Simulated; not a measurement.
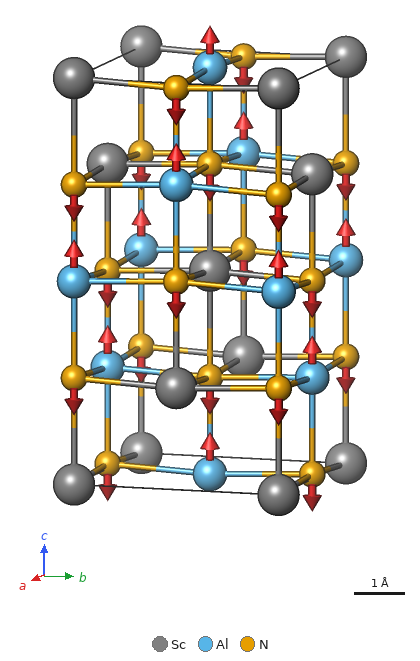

One vibrational mode of a crystal of ScAlN₂ at the zone centre. Displacements are drawn as red arrows; their common scale and sign are arbitrary. Style: ball-and-stick. Shown: the conventional cell (2 times the calculation's cell), slightly off an axis. Lengths and directions refer to the drawn axes.

All numbers below come from an electronic-structure code, DFT PBE, scalar-relativistic, plane waves, PAW.

Input
```yaml
crystal:
  lattice:
    - [-2.1967422768, 2.1967422768, 4.1966493003]
    - [2.1967422768, -2.1967422768, 4.1966493003]
    - [2.1967422768, 2.1967422768, -4.1966493003]
  atoms:
    - { symbol: Sc, position: [0.75, 0.25, 0.5] }
    - { symbol: Sc, position: [0.0, 0.0, 0.0] }
    - { symbol: Al, position: [0.25, 0.75, 0.5] }
    - { symbol: Al, position: [0.5, 0.5, 0.0] }
    - { symbol: "N", position: [0.4878718695, 0.9878718695, 0.5] }
    - { symbol: "N", position: [0.2621281305, 0.2621281305, 0.0] }
    - { symbol: "N", position: [0.0121281305, 0.5121281305, 0.5] }
    - { symbol: "N", position: [0.7378718695, 0.7378718695, 0.0] }
basis:
  ecutwfc: 420
kpoints:
  mp_grid: { grid: [10, 10, 10] }
hamiltonian:
  xc: pbe
scf:
  occupations: { method: gaussian, width: 0.05 }
output:
  eigenvalues: true
phonons:
  method: fd
  supercell: [1, 1, 1]
  amplitude: 0.02
  eigenvectors: true
  dielectric: false
```

Command:
```bash
dft run input.yaml --threads 2 --pin off --max-ram 5120MiB --backend cpu --events-out ev --progress --plain --runs-dir out
```

Frequencies are those without the non-analytic (LO–TO) term.

Describe the mode and give its frequency.

This is the A₂u mode at 485 cm⁻¹, optical level 9 of 14, counted from below, infrared-active by symmetry. The Sc atoms hardly move; the Al sublattice moves against the N sublattice, along c; it stretches short Al–N bonds (2.00 Å); the kinetic energy is shared as Al 52 %, N 48 %.

The PBE phonon run behind this needed 94 s of wall time on 2 threads of Intel Xeon 6975P-C (Granite Rapids), with a peak memory of 0.94 GiB. The host was shared, and the program was a development build.
